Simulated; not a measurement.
A series of calculations on TaN

**1. A change**

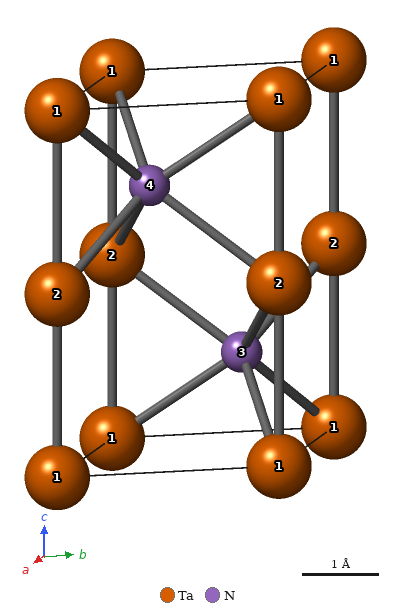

This is a symmetric starting cell of TaN. A ball-and-stick model of the cell of the calculation, seen slightly off an axis.

Theory: DFT PBE, scalar-relativistic, plane waves, PAW. Set-up: plane-wave cutoff 420 eV; k-point mesh 15 × 15 × 8; occupations gaussian; smearing width 0.1 eV; no spin polarisation.

The variant: The cell is strained by −1.3 % along c and +1.7 % across it (volume +2.0 %), the atoms keeping their fractional coordinates. No relaxation follows. The starting cell wasn't computed here and needn't be at equilibrium, so the pressure needn't be due to the change alone.

Input
```yaml
crystal:
  lattice:
    - [3.0988731316, 0.0, 0.0]
    - [-1.5494365658, 2.683702855, 0.0]
    - [0.0, 0.0, 4.85254142]
  atoms:
    - { symbol: Ta, position: [0.0, 0.0, 0.0] }
    - { symbol: Ta, position: [0.0, 0.0, 0.5] }
    - { symbol: "N", position: [0.3333333333, 0.6666666667, 0.25] }
    - { symbol: "N", position: [0.6666666667, 0.3333333333, 0.75] }
basis:
  ecutwfc: 420
kpoints:
  mp_grid: { grid: [15, 15, 8] }
hamiltonian:
  xc: pbe
scf:
  occupations: { method: gaussian, width: 0.1 }
output:
  forces: true
  stress: true
  eigenvalues: true
  populations: true
```

Launched with:
```bash
dft run input.yaml --threads 1 --pin off --max-ram 1331MiB --backend cpu --events-out ev --progress --plain --runs-dir out
```

### What is the effect?

The pressure is 53.0 GPa (not all of it need come from the change, since the unchanged cell can be under pressure at this level too). The principal stresses (compression positive) are 112.2 GPa along c and 23.3 GPa across it. All forces vanish by symmetry. Among the bonded contacts that change: Ta–Ta 2.459 → 2.426 Å, N–Ta 2.147 → 2.162 Å. The space group stays P6_3/mmc (No. 194).

Drawn alike, the variant:

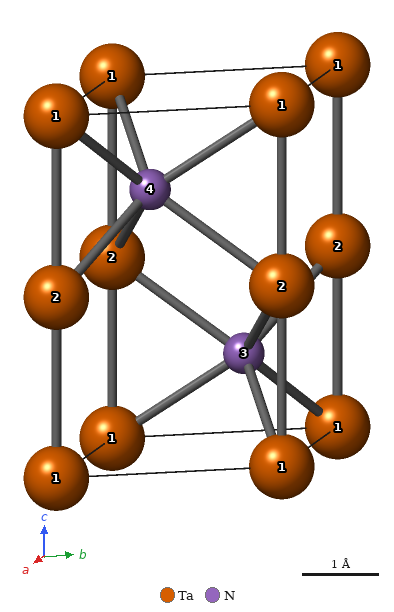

**2. A change**

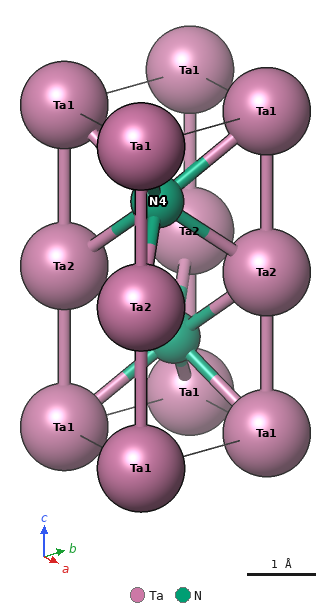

Reference structure: a symmetric starting cell of TaN. A ball-and-stick model of the cell of the calculation, seen slightly off an axis.

Theory: DFT LDA, scalar-relativistic, plane waves, PAW. Set-up: plane-wave cutoff 420 eV; k-point mesh 15 × 15 × 8; occupations gaussian; smearing width 0.1 eV; no spin polarisation.

Change: The cell is strained by −0.2 % along c and −1.7 % across it (volume −3.4 %), the atoms keeping their fractional coordinates. No relaxation follows. The starting cell wasn't computed here and needn't be at equilibrium, so the pressure needn't be due to the change alone.

Input file:
```yaml
crystal:
  lattice:
    - [2.9975575459, 0.0, 0.0]
    - [-1.4987787729, 2.595960984, 0.0]
    - [0.0, 0.0, 4.9103771]
  atoms:
    - { symbol: Ta, position: [0.0, 0.0, 0.0] }
    - { symbol: Ta, position: [0.0, 0.0, 0.5] }
    - { symbol: "N", position: [0.3333333333, 0.6666666667, 0.25] }
    - { symbol: "N", position: [0.6666666667, 0.3333333333, 0.75] }
basis:
  ecutwfc: 420
kpoints:
  mp_grid: { grid: [15, 15, 8] }
hamiltonian:
  xc: lda
scf:
  occupations: { method: gaussian, width: 0.1 }
output:
  forces: true
  stress: true
  eigenvalues: true
```

Launched with:
```bash
dft run input.yaml --threads 1 --pin off --max-ram 1331MiB --backend cpu --events-out ev --progress --plain --runs-dir out
```

### What does the calculation give for the changed structure?

Some distances before and after: N–Ta 2.147 → 2.122 Å. The space group stays P6_3/mmc (No. 194). The pressure is 57.9 GPa (not all of it need come from the change, since the unchanged cell can be under pressure at this level too). The principal stresses (compression positive) are 115.8 GPa along c and 28.9 GPa across it. All forces vanish by symmetry.

The changed structure in the same view:

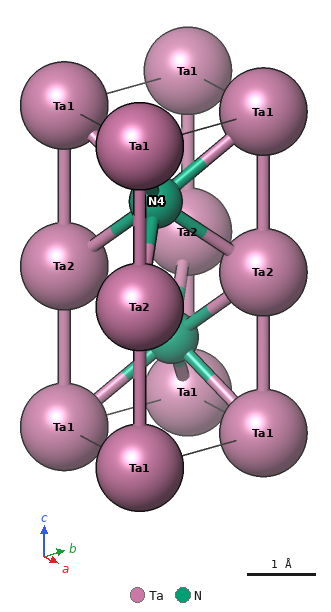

**3. Distortion**

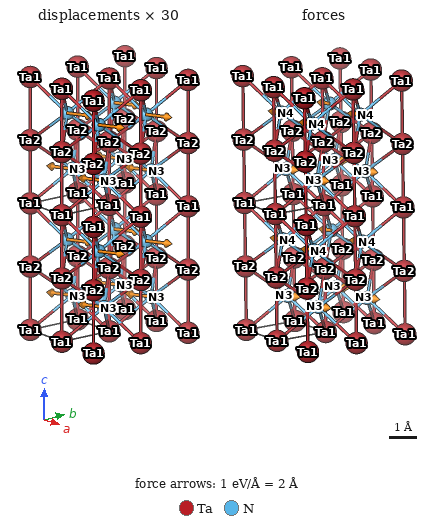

Left: a symmetric starting cell of TaN, with orange arrows for the displacements applied to it (without the part that the change of the cell carries along). Right: the displaced structure with the computed forces. Besides, the cell is strained by +4.2 % along [0 3 −1], −0.2 % along [2 1 0], −0.8 % along [0 1 1] (volume +3.1 %). Style: ball-and-stick. Shown: the cell of the calculation, repeated 2 × 2 × 2 with one cell outlined, slightly off an axis.

The calculation used an electronic-structure code, DFT PBE, scalar-relativistic, plane waves, PAW. Set-up: plane-wave cutoff 420 eV; k-point mesh 14 × 14 × 8; occupations gaussian; smearing width 0.1 eV; no spin polarisation.

> Describe the distortion and the response.

The N atoms are displaced by 0.04 Å relative to the cell: N4 0.04 Å along [2 1 0]. No relaxation follows. The starting cell wasn't computed here and needn't be at equilibrium, so the pressure needn't be due to the change alone. The pressure is 45.2 GPa (not all of it need come from the change, since the unchanged cell can be under pressure at this level too). The principal stresses (compression positive) are 98.2 GPa along [0 1 3], 19.9 GPa roughly along b, 17.5 GPa along [2 1 0]. The largest forces, 0.32 eV/Å, act on N3 and N4; on N3 it points along [2 1 0]. The forces point straight back along the displacements (cosine −1.00). Near-neighbour distances before and after: N–Ta 2.147 → 2.123 to 2.205 Å, Ta–Ta 2.459 → 2.475 Å. The space group (tolerance 0.01 Å) goes from P6_3/mmc (No. 194) to C2/c (No. 15).

Wall time of the runs with 4 atoms in the input: LDA single point, 16 s; PBE single point (2 runs), 23 to 70 s each. They ran on one thread (processor not recorded). Each time covers all that its run computed. The program was a development build.
